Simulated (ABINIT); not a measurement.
Al: geometry relaxation (part 2 of 2)

Continued. System: Al (Im-3m, 1 atom in the cell). Method: Kohn-Sham DFT of a periodic cell, PBEsol, PseudoDojo NC SR PBEsol v0.4.1 standard, no spin polarisation (ABINIT 10.8.3); cutoff 544.23 eV, 9×9×9 k-mesh, fermi-dirac of 0.05 eV. The structure derives from a Materials Project entry.

Geometry of the input (Å; fractional positions):
```
-1.5912  1.5912  1.5912
1.5912  -1.5912  1.5912
1.5912  1.5912  -1.5912
Al 0.0000  0.0000  0.0000
```

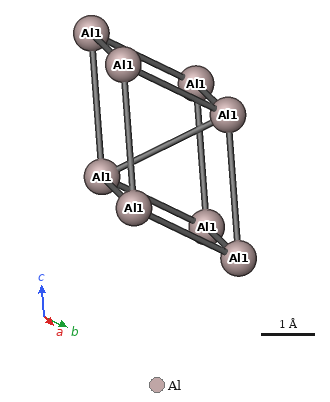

The geometry at step 2 of the log (ball-and-stick view of the cell of the calculation, seen slightly off an axis; atoms are numbered from 1 in the order of the input).

The program's output, continued:
```
 Cartesian coordinates (xcart) [bohr]
  0.00000000000000E+00  0.00000000000000E+00  0.00000000000000E+00
 Reduced coordinates (xred)
  0.00000000000000E+00  0.00000000000000E+00  0.00000000000000E+00
 Cartesian forces (fcart) [Ha/bohr]; max,rms= 0.00000E+00 0.00000E+00 (free atoms)
 -0.00000000000000E+00 -0.00000000000000E+00 -0.00000000000000E+00
 Gradient of E wrt nuclear positions in reduced coordinates (gred)
 -0.00000000000000E+00 -0.00000000000000E+00 -0.00000000000000E+00
 Scale of Primitive Cell (acell) [bohr]
  5.21968847174008E+00  5.21968847174008E+00  5.21968847174008E+00
 Real space primitive translations (rprimd) [bohr]
 -3.01358854424512E+00  3.01358854424512E+00  3.01358854424512E+00
  3.01358854424512E+00 -3.01358854424512E+00  3.01358854424512E+00
  3.01358854424512E+00  3.01358854424512E+00 -3.01358854424512E+00
 Unitary Cell Volume (ucvol) [Bohr^3]=  1.09474220162141E+02
 Angles (23,13,12)= [degrees]
  1.09471220634491E+02  1.09471220634491E+02  1.09471220634491E+02
 Lengths [Bohr]
  5.21968847174008E+00  5.21968847174008E+00  5.21968847174008E+00
 Stress tensor in cartesian coordinates (strten) [Ha/bohr^3]
 -5.46779488045080E-05  0.00000000000000E+00  0.00000000000000E+00
  0.00000000000000E+00 -5.46779488045080E-05  0.00000000000000E+00
  0.00000000000000E+00  0.00000000000000E+00 -5.46779488045080E-05
 Total energy (etotal) [Ha]= -2.31625758217114E+00

 Difference of energy with previous step (new-old):
           Absolute (Ha)=-4.60658E-05
           Relative     =-1.98882E-05

--- Iteration: ( 3/50) Internal Cycle: (1/1)
--------------------------------------------------------------------------------

---SELF-CONSISTENT-FIELD CONVERGENCE--------------------------------------------

--- !BeginCycle
iteration_state: {dtset: 1, itime: 3, icycle: 1, }
solver: {iscf: 7, nstep: 80, nline: 4, wfoptalg: 0, }
tolerances: {tolvrs: 1.00E-12, }
...

     iter   Etot(hartree)      deltaE(h)  residm     vres2
 ETOT  1  -2.3163177371858    -2.316E+00 7.520E-05 2.999E-03
 ETOT  2  -2.3163180054418    -2.683E-07 3.310E-05 1.353E-04
 ETOT  3  -2.3163180225896    -1.715E-08 8.827E-06 2.687E-07
 ETOT  4  -2.3163180226310    -4.135E-11 1.434E-05 5.561E-10
 ETOT  5  -2.3163180226310    -4.796E-14 3.625E-06 1.726E-12
 ETOT  6  -2.3163180226310     1.332E-15 6.043E-06 4.959E-15

 At SCF step    6       vres2   =  4.96E-15 < tolvrs=  1.00E-12 =>converged.

 Cartesian components of stress tensor (hartree/bohr^3)
  sigma(1 1)= -1.66260248E-06  sigma(3 2)=  0.00000000E+00
  sigma(2 2)= -1.66260248E-06  sigma(3 1)=  0.00000000E+00
  sigma(3 3)= -1.66260248E-06  sigma(2 1)=  0.00000000E+00

--- !ResultsGS
iteration_state: {dtset: 1, itime: 3, icycle: 1, }
comment   : Summary of ground state results
lattice_vectors:
- [ -3.0334410,   3.0334410,   3.0334410, ]
- [  3.0334410,  -3.0334410,   3.0334410, ]
- [  3.0334410,   3.0334410,  -3.0334410, ]
lattice_lengths: [   5.25407,    5.25407,    5.25407, ]
lattice_angles: [109.471, 109.471, 109.471, ] # degrees, (23, 13, 12)
lattice_volume:   1.1165204E+02
convergence: {deltae:  1.332E-15, res2:  4.959E-15, residm:  6.043E-06, diffor: null, }
etotal    :  -2.31631802E+00
entropy   :   0.00000000E+00
fermie    :   2.83526362E-01
cartesian_stress_tensor: # hartree/bohr^3
- [ -1.66260248E-06,   0.00000000E+00,   0.00000000E+00, ]
- [  0.00000000E+00,  -1.66260248E-06,   0.00000000E+00, ]
- [  0.00000000E+00,   0.00000000E+00,  -1.66260248E-06, ]
pressure_GPa:   4.8915E-02
xred      :
- [  0.0000E+00,   0.0000E+00,   0.0000E+00, Al]
cartesian_forces: # hartree/bohr
- [ -0.00000000E+00,  -0.00000000E+00,  -0.00000000E+00, ]
force_length_stats: {min:   0.00000000E+00, max:   0.00000000E+00, mean:   0.00000000E+00, }
...

 Integrated electronic density in atomic spheres:
 ------------------------------------------------
 Atom  Sphere_radius  Integrated_density
    1        2.00000          0.87814950

---OUTPUT-----------------------------------------------------------------------

 Cartesian coordinates (xcart) [bohr]
  0.00000000000000E+00  0.00000000000000E+00  0.00000000000000E+00
 Reduced coordinates (xred)
  0.00000000000000E+00  0.00000000000000E+00  0.00000000000000E+00
 Cartesian forces (fcart) [Ha/bohr]; max,rms= 0.00000E+00 0.00000E+00 (free atoms)
 -0.00000000000000E+00 -0.00000000000000E+00 -0.00000000000000E+00
 Gradient of E wrt nuclear positions in reduced coordinates (gred)
 -0.00000000000000E+00 -0.00000000000000E+00 -0.00000000000000E+00
 Scale of Primitive Cell (acell) [bohr]
  5.25407393317356E+00  5.25407393317356E+00  5.25407393317356E+00
 Real space primitive translations (rprimd) [bohr]
 -3.03344099965995E+00  3.03344099965995E+00  3.03344099965995E+00
  3.03344099965995E+00 -3.03344099965995E+00  3.03344099965995E+00
  3.03344099965995E+00  3.03344099965995E+00 -3.03344099965995E+00
 Unitary Cell Volume (ucvol) [Bohr^3]=  1.11652036368113E+02
 Angles (23,13,12)= [degrees]
  1.09471220634491E+02  1.09471220634491E+02  1.09471220634491E+02
 Lengths [Bohr]
  5.25407393317356E+00  5.25407393317356E+00  5.25407393317356E+00
 Stress tensor in cartesian coordinates (strten) [Ha/bohr^3]
 -1.66260247647231E-06  0.00000000000000E+00  0.00000000000000E+00
  0.00000000000000E+00 -1.66260247647245E-06  0.00000000000000E+00
  0.00000000000000E+00  0.00000000000000E+00 -1.66260247647231E-06
 Total energy (etotal) [Ha]= -2.31631802263104E+00

 Difference of energy with previous step (new-old):
           Absolute (Ha)=-6.04405E-05
           Relative     =-2.60937E-05

--- Iteration: ( 4/50) Internal Cycle: (1/1)
--------------------------------------------------------------------------------

---SELF-CONSISTENT-FIELD CONVERGENCE--------------------------------------------

--- !BeginCycle
iteration_state: {dtset: 1, itime: 4, icycle: 1, }
solver: {iscf: 7, nstep: 80, nline: 4, wfoptalg: 0, }
tolerances: {tolvrs: 1.00E-12, }
...

     iter   Etot(hartree)      deltaE(h)  residm     vres2
 ETOT  1  -2.3163180819255    -2.316E+00 2.906E-06 2.857E-06
 ETOT  2  -2.3163180821749    -2.494E-10 1.204E-06 1.283E-07
 ETOT  3  -2.3163180821911    -1.613E-11 3.644E-07 2.821E-10
 ETOT  4  -2.3163180821911    -3.686E-14 4.977E-07 5.553E-13

 At SCF step    4       vres2   =  5.55E-13 < tolvrs=  1.00E-12 =>converged.

 Cartesian components of stress tensor (hartree/bohr^3)
  sigma(1 1)= -3.57218048E-08  sigma(3 2)=  0.00000000E+00
  sigma(2 2)= -3.57218048E-08  sigma(3 1)=  0.00000000E+00
  sigma(3 3)= -3.57218048E-08  sigma(2 1)=  0.00000000E+00

--- !ResultsGS
iteration_state: {dtset: 1, itime: 4, icycle: 1, }
comment   : Summary of ground state results
lattice_vectors:
- [ -3.0340764,   3.0340764,   3.0340764, ]
- [  3.0340764,  -3.0340764,   3.0340764, ]
- [  3.0340764,   3.0340764,  -3.0340764, ]
lattice_lengths: [   5.25517,    5.25517,    5.25517, ]
lattice_angles: [109.471, 109.471, 109.471, ] # degrees, (23, 13, 12)
lattice_volume:   1.1172221E+02
convergence: {deltae: -3.686E-14, res2:  5.553E-13, residm:  4.977E-07, diffor: null, }
etotal    :  -2.31631808E+00
entropy   :   0.00000000E+00
fermie    :   2.83288867E-01
cartesian_stress_tensor: # hartree/bohr^3
- [ -3.57218048E-08,   0.00000000E+00,   0.00000000E+00, ]
- [  0.00000000E+00,  -3.57218048E-08,   0.00000000E+00, ]
- [  0.00000000E+00,   0.00000000E+00,  -3.57218048E-08, ]
pressure_GPa:   1.0510E-03
xred      :
- [  0.0000E+00,   0.0000E+00,   0.0000E+00, Al]
cartesian_forces: # hartree/bohr
- [ -0.00000000E+00,  -0.00000000E+00,  -0.00000000E+00, ]
force_length_stats: {min:   0.00000000E+00, max:   0.00000000E+00, mean:   0.00000000E+00, }
...

 Integrated electronic density in atomic spheres:
 ------------------------------------------------
 Atom  Sphere_radius  Integrated_density
    1        2.00000          0.87848074

---OUTPUT-----------------------------------------------------------------------

 Cartesian coordinates (xcart) [bohr]
  0.00000000000000E+00  0.00000000000000E+00  0.00000000000000E+00
 Reduced coordinates (xred)
  0.00000000000000E+00  0.00000000000000E+00  0.00000000000000E+00
 Cartesian forces (fcart) [Ha/bohr]; max,rms= 0.00000E+00 0.00000E+00 (free atoms)
 -0.00000000000000E+00 -0.00000000000000E+00 -0.00000000000000E+00
 Gradient of E wrt nuclear positions in reduced coordinates (gred)
 -0.00000000000000E+00 -0.00000000000000E+00 -0.00000000000000E+00
 Scale of Primitive Cell (acell) [bohr]
  5.25517442670525E+00  5.25517442670525E+00  5.25517442670525E+00
 Real space primitive translations (rprimd) [bohr]
 -3.03407636989671E+00  3.03407636989671E+00  3.03407636989671E+00
  3.03407636989671E+00 -3.03407636989671E+00  3.03407636989671E+00
  3.03407636989671E+00  3.03407636989671E+00 -3.03407636989671E+00
 Unitary Cell Volume (ucvol) [Bohr^3]=  1.11722209390102E+02
 Angles (23,13,12)= [degrees]
  1.09471220634491E+02  1.09471220634491E+02  1.09471220634491E+02
 Lengths [Bohr]
  5.25517442670525E+00  5.25517442670525E+00  5.25517442670525E+00
 Stress tensor in cartesian coordinates (strten) [Ha/bohr^3]
 -3.57218047799363E-08  0.00000000000000E+00  0.00000000000000E+00
  0.00000000000000E+00 -3.57218047799905E-08  0.00000000000000E+00
  0.00000000000000E+00  0.00000000000000E+00 -3.57218047799634E-08
 Total energy (etotal) [Ha]= -2.31631808219111E+00

 Difference of energy with previous step (new-old):
           Absolute (Ha)=-5.95601E-08
           Relative     =-2.57132E-08

 At Broyd/MD step   4, gradients are converged :
  max grad (force/stress) = 3.5722E-06 < tolmxf= 2.0000E-05 ha/bohr (free atoms)

================================================================================

 ----iterations are completed or convergence reached----

 Mean square residual over all n,k,spin=   29.030E-10; max=  49.774E-08
 reduced coordinates (array xred) for    1 atoms
       0.000000000000      0.000000000000      0.000000000000
 rms dE/dt=  0.0000E+00; max dE/dt=  0.0000E+00; dE/dt below (all hartree)
    1       0.000000000000      0.000000000000      0.000000000000

 cartesian coordinates (angstrom) at end:
    1      0.00000000000000     0.00000000000000     0.00000000000000

 cartesian forces (hartree/bohr) at end:
    1     -0.00000000000000    -0.00000000000000    -0.00000000000000
 frms,max,avg= 0.0000000E+00 0.0000000E+00   0.000E+00  0.000E+00  0.000E+00 h/b

 cartesian forces (eV/Angstrom) at end:
    1     -0.00000000000000    -0.00000000000000    -0.00000000000000
 frms,max,avg= 0.0000000E+00 0.0000000E+00   0.000E+00  0.000E+00  0.000E+00 e/A
 length scales=  5.255174426705  5.255174426705  5.255174426705 bohr
              =  2.780918544046  2.780918544046  2.780918544046 angstroms
 Fermi (or HOMO) energy (hartree) =   0.28329   Average Vxc (hartree)=  -0.36453
 Eigenvalues (hartree) for nkpt=  35  k points:
 kpt#   1, nband=  6, wtk=  0.00137, kpt=  0.0000  0.0000  0.0000 (reduced coord)
  -0.12618    0.76827    0.76827    0.76827    0.81788    0.81788
      occupation numbers for kpt#   1
   2.00000    0.00000    0.00000    0.00000    0.00000    0.00000
 prteigrs : prtvol=0 or 1, do not print more k-points.

--- !EnergyTerms
iteration_state     : {dtset: 1, itime: 4, icycle: 1, }
comment             : Components of total free energy in Hartree
kinetic             :  8.53034528627480E-01
hartree             :  2.28120171677710E-03
xc                  : -1.08118979131792E+00
Ewald energy        : -2.69877032187995E+00
psp_core            :  1.83963291617561E-02
local_psp           :  1.71186805433791E-01
non_local_psp       :  4.18853130846393E-01
internal            : -2.31620811741167E+00
'-kT*entropy'       : -1.09964779437323E-04
total_energy        : -2.31631808219111E+00
total_energy_eV     : -6.30302260030522E+01
band_energy         :  3.61997954708470E-01
...

 Cartesian components of stress tensor (hartree/bohr^3)
  sigma(1 1)= -3.57218048E-08  sigma(3 2)=  0.00000000E+00
  sigma(2 2)= -3.57218048E-08  sigma(3 1)=  0.00000000E+00
  sigma(3 3)= -3.57218048E-08  sigma(2 1)=  0.00000000E+00

-Cartesian components of stress tensor (GPa)         [Pressure=  1.0510E-03 GPa]
- sigma(1 1)= -1.05097178E-03  sigma(3 2)=  0.00000000E+00
- sigma(2 2)= -1.05097178E-03  sigma(3 1)=  0.00000000E+00
- sigma(3 3)= -1.05097178E-03  sigma(2 1)=  0.00000000E+00

== END DATASET(S) ==============================================================
================================================================================

 -outvars: echo values of variables after computation  --------
            acell      5.2551744267E+00  5.2551744267E+00  5.2551744267E+00 Bohr
           etotal     -2.3163180822E+00
            fcart     -0.0000000000E+00 -0.0000000000E+00 -0.0000000000E+00
            rprim     -5.7735026919E-01  5.7735026919E-01  5.7735026919E-01
                       5.7735026919E-01 -5.7735026919E-01  5.7735026919E-01
                       5.7735026919E-01  5.7735026919E-01 -5.7735026919E-01
           strten     -3.5721804780E-08 -3.5721804780E-08 -3.5721804780E-08
                       0.0000000000E+00  0.0000000000E+00  0.0000000000E+00
 Calculation completed.
```

Trajectory as extended XYZ (Å, eV, eV/Å), 4 frames, from step=0 to step=3:
```
1
Lattice="-1.5912 1.5912 1.5912 1.5912 -1.5912 1.5912 1.5912 1.5912 -1.5912" Properties=species:S:1:pos:R:3:forces:R:3 step=0 energy=-63.02733
Al    0.0000    0.0000    0.0000    0.0000   0.0000   0.0000
1
Lattice="-1.5947 1.5947 1.5947 1.5947 -1.5947 1.5947 1.5947 1.5947 -1.5947" Properties=species:S:1:pos:R:3:forces:R:3 step=1 energy=-63.02858
Al    0.0000    0.0000    0.0000    0.0000   0.0000   0.0000
1
Lattice="-1.6052 1.6052 1.6052 1.6052 -1.6052 1.6052 1.6052 1.6052 -1.6052" Properties=species:S:1:pos:R:3:forces:R:3 step=2 energy=-63.03022
Al    0.0000    0.0000    0.0000    0.0000   0.0000   0.0000
1
Lattice="-1.6056 1.6056 1.6056 1.6056 -1.6056 1.6056 1.6056 1.6056 -1.6056" Properties=species:S:1:pos:R:3:forces:R:3 step=3 energy=-63.03023
Al    0.0000    0.0000    0.0000    0.0000   0.0000   0.0000
```

Key numbers:

| quantity | value |
| --- | --- |
| outcome | converged |
| space group (tolerance 0.01 Å) | Im-3m (229) |
| electrons treated | 3 |
| free energy | −63.0302 eV |
| Fermi energy | 7.709 eV |
| gap on the k-point mesh | none (metallic) |
| pressure | 0.00 GPa |
| final volume | 16.56 Å³ |
| largest force (length of the vector) at the end | under 0.001 eV/Å |
| final cell | a = 2.781 Å, b = 2.781 Å, c = 2.781 Å, α = 109.47°, β = 109.47°, γ = 109.47° |

Hardware used: 4 MPI ranks of Arm Neoverse V2. The host was shared with other jobs.
